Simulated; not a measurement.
# MoS2: 6 runs along one coordinate

System: MoS2 (6 atoms in the cell).
Method: DFT PBE, scalar-relativistic, plane waves, PAW, no spin polarisation.

The 6 runs differ only in the geometry, by a strain of the cell at fixed fractional positions. Against run 3, the strain is εyy = η. The structure derives from an entry of the Crystallography Open Database.

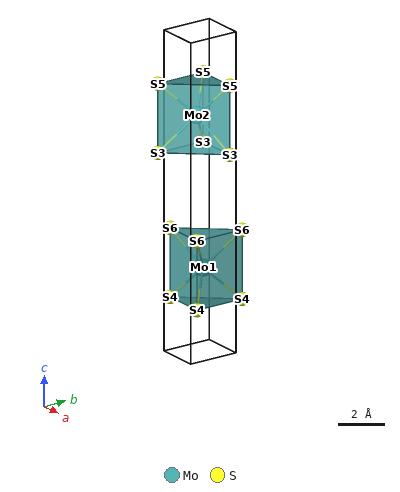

Figure 1. The structure of run 3 (polyhedral view of the cell of the calculation, seen at an oblique angle; polyhedra are completed across the faces of the cell; atoms are numbered from 1 in the order of the input).

**Input of run 3**
```yaml
crystal:
  lattice:
    - [3.1855822578, 0.0, 0.0]
    - [-1.5927911289, 2.8001770885, 0.0]
    - [0.0, 0.0, 14.5104515858]
  atoms:
    - { symbol: Mo, position: [0.3333333333, 0.6666666667, 0.25] }
    - { symbol: Mo, position: [0.6666666667, 0.3333333333, 0.75] }
    - { symbol: S, position: [0.3333333333, 0.6666666667, 0.6423151295] }
    - { symbol: S, position: [0.6666666667, 0.3333333333, 0.1423151295] }
    - { symbol: S, position: [0.3333333333, 0.6666666667, 0.8576848705] }
    - { symbol: S, position: [0.6666666667, 0.3333333333, 0.3576848705] }
basis:
  ecutwfc: 420
kpoints:
  mp_grid: { grid: [12, 12, 2] }
hamiltonian:
  xc: pbe
scf:
  occupations: { method: gaussian, width: 0.05 }
output:
  forces: true
  stress: true
  eigenvalues: true
```

Command:
```bash
dft run input.yaml --threads 1 --pin off --max-ram 2560MiB --backend cpu --events-out ev --progress --plain --runs-dir out
```

Run 4 differs from it as follows:
```diff
-    - [-1.5927911289, 2.8001770885, 0.0]
+    - [-1.5927911289, 2.8829409433, 0.0]
```

**Results, with one run withheld**

| run | strain parameter η (%) | free energy per atom, from the lowest run given (meV) | pressure (GPa) | gap on the mesh (eV) |
| --- | --- | --- | --- | --- |
| 1 | −5.9113 | 28.32 | 6.18 | 1.68 |
| 2 | −2.9557 | 0.09 | 1.84 | 1.54 |
| 3 | 0.0000 | 0.00 | −1.71 | 1.29 |
| 4 | 2.9557 | ? | ? | ? |
| 5 | 3.6946 | 31.33 | −5.25 | 1.04 |
| 6 | 4.4335 | 41.07 | −5.86 | 1.00 |

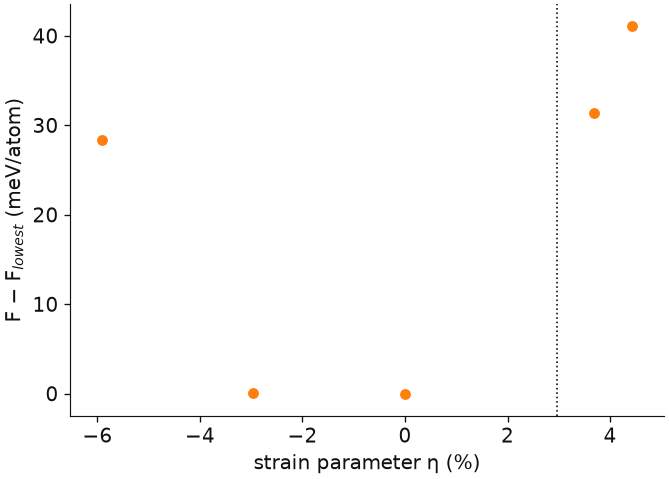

Figure 2. Free energy per atom of the runs given; the dotted line marks run 4.

What should run 4 give?

A cubic polynomial in the coordinate, fitted to the 5 runs given, misses them by at most 0.04 meV per atom. With x = η + 0.1478, it reads F = −0.6043 + 3.7298 x + 1.3241 x² − 0.033605 x³ (meV per atom). At run 4 it gives 22.72 meV per atom, and the run itself gives 22.66. The fit has its minimum at η = −1.4879 %. The gap on the mesh goes, without turning, from 1.68 eV in run 1 to 1.00 eV in run 6; run 4 has 1.09 eV. These are gaps of this functional on this mesh, which can miss the band edges; they aren't the measured gap.

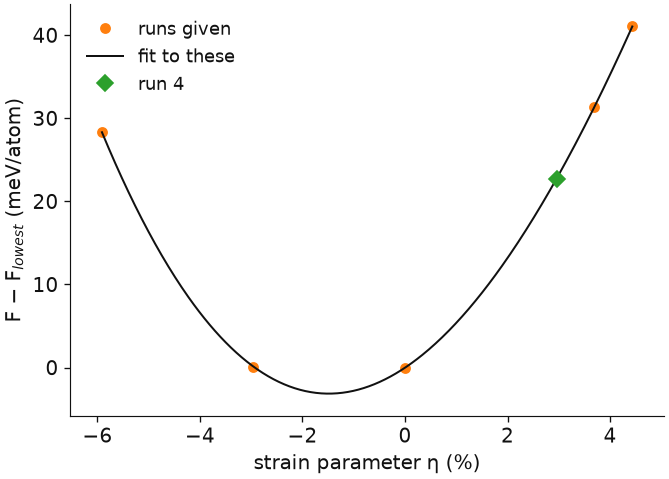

Figure 3. The fit and the withheld run.

**Output, shortened to warnings, some set-up lines, iterations and results (run 4)**
```
Basis set: ecut = 420 eV, 2641 PW (Γ), exchange–correlation on 48×48×200 points (8 copies of the dense FFT grid, shifted against one another)
Symmetry: 8 space group operations
k-points: 86 of 288
Initial density: superposition of atomic densities (neutral atoms: chi_scale 0, normalization atom), corrected by the library's trained network
[...]
SCF iter   1: F=—  HF=-13525.473229 eV  |F-HF|=—  |Δ(HF+E_count)|=         —  Δρ=4.79e-3  dr2=1.06e-2  ethr=1.77e-3  ⟨swp⟩=7.7  Hψ=13438  notcnv=0
SCF iter   2: F=—  HF=-13525.481469 eV  |F-HF|=—  |Δ(HF+E_count)|=   8.24e-3  Δρ=2.70e-3  dr2=2.81e-3  ethr=2.03e-5  ⟨swp⟩=2.2  Hψ=5445  notcnv=0  defer=5
SCF iter   3: F=—  HF=-13525.486270 eV  |F-HF|=—  |Δ(HF+E_count)|=   4.80e-3  Δρ=9.92e-4  dr2=2.23e-3  ethr=5.40e-6  ⟨swp⟩=2.9  Hψ=4795  notcnv=0  defer=5
SCF iter   4: F=—  HF=-13525.486291 eV  |F-HF|=—  |Δ(HF+E_count)|=   2.11e-5  Δρ=1.33e-4  dr2=2.67e-5  ethr=4.29e-6  ⟨swp⟩=2.0  Hψ=3539  notcnv=0  defer=5
SCF iter   5: F=—  HF=-13525.486321 eV  |F-HF|=—  |Δ(HF+E_count)|=   2.98e-5  Δρ=4.03e-5  dr2=7.47e-6  ethr=5.13e-8  ⟨swp⟩=2.0  Hψ=4085  notcnv=0  defer=5
SCF iter   6: F=—  HF=-13525.486322 eV  |F-HF|=—  |Δ(HF+E_count)|=   5.16e-7  Δρ=1.30e-5  dr2=7.90e-7  ethr=1.44e-8  ⟨swp⟩=2.0  Hψ=3492  notcnv=0  defer=5
SCF iter   7: F=-13525.486322 eV  HF=-13525.486322 eV  |F-HF|=4.89e-8  |Δ(HF+E_count)|=   3.13e-7  Δρ=4.16e-6  dr2=3.08e-8  ethr=1.92e-10  ⟨swp⟩=7.7  Hψ=13308  notcnv=0
SCF 1 converged in 7 iterations: F = -13525.486322 eV  dr2 = 3.08e-8
SCF converged after 7 iterations
Free energy (F): -13525.486322 eV
Harris-Foulkes:  -13525.486322 eV  (|F-HF|=4.89e-8)
Internal energy: -13525.486322 eV  (E = F + TS)
E sigma→0 (E₀):  -13525.486322 eV
Fermi energy:    7.973015 eV
--- Per-component energies (eV) ---
  E_band       = -471.996663
  E_kinetic    = 1302.955179
  E_local      = -5508.471879  (includes V_loc(G=0)·N_el)
  E_nonlocal   = 397.851630
  E_hartree    = 2223.467459
  E_xc         = -753.476610
  E_vxc        = -805.190598  (∫ρ·V_xc dr)
  E_paw        = -8802.557386  (= ΣΔE_a)
  E_vpaw       = -306.073242  (= ΣTr[D̂ρ^β])
  E_aug_tail   = 0.000093  (compensation charges beyond the density's cutoff)
  E_ewald      = -2385.254808
  E_smearing   = -0.000000  (= −TS)
  E_closure    = -0.000000  (closes the sum)
  Σ components = -13525.486322   (vs F -13525.486322, Δ=0.00e0)
--- Forces (eV/Å), atoms counted from 1 ---
  atom   1  Mo     0.00000000     0.16853134     0.00000000
  atom   2  Mo     0.00000000    -0.16853134     0.00000000
  atom   3  S      0.00000000     0.08435123     0.40351753
  atom   4  S      0.00000000    -0.08435123     0.40351753
  atom   5  S      0.00000000     0.08435123    -0.40351753
  atom   6  S      0.00000000    -0.08435123    -0.40351753
  max |Σ_I F_I| component: 1.11e-16 eV/Å
--- Stress (GPa, compression-positive) ---
       -2.664884       0.000000       0.000000
        0.000000      -8.154502       0.000000
        0.000000       0.000000      -3.017289
  P = ⅓ Tr σ = -4.6122 GPa (-46.122 kbar)
```

Time and hardware: 6 timed runs behind this (PBE single point; inputs of 6 atoms) took 35 to 40 s of wall time each (median 39 s), on one thread of Intel Xeon at 2.5 GHz (Skylake/Cascade Lake). The hosts were shared with other jobs. The program was a development build.
